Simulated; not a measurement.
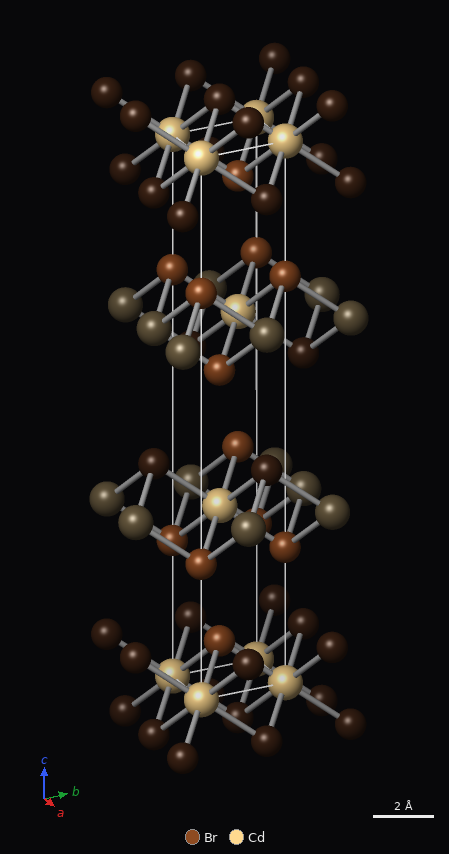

This ball-and-stick model is shown slightly off an axis. The drawn cell (a repeat of the simulation cell) is outlined; an atom on or near a face, edge or corner is repeated at each equivalent position. Bonded neighbours in the next cells are drawn too, in fainter colours.

The composition is CdBr$_{2}$.

> What does the coordination shell of Cd look like?

Six Br in an octahedral arrangement at about 2.7 Å.

> To which atoms is each Br bonded?

Three Cd in a trigonal pyramidal arrangement at about 2.7 Å.

> In how many dimensions do the bonds extend?

The contacts within bonding distance build CdBr2 layers parallel to (001).

> Identify the parent structure behind the distortion.

Strictly the space group is Cm (No. 8, within 0.01 Å). It is a distorted form of a rhombohedral (trigonal R) structure, space group R-3m (No. 166) within 0.25 Å: cadmium chloride (CdCl₂) type.

The model was built from a structure as deposited in the Crystallography Open Database. The cell was then strained or its atoms displaced on purpose. It went into a calculation with the program.

Timing: the PBEsol single point behind this (3 atoms in its input) took 17 s on one thread of Arm Neoverse V1, with a peak memory of 0.41 GiB. Command: `dft run input.yaml --threads 1 --pin off --max-ram 2560MiB --backend cpu --events-out ev --progress --plain --runs-dir out`. The host was shared, so the time is rough. The program was a development build.
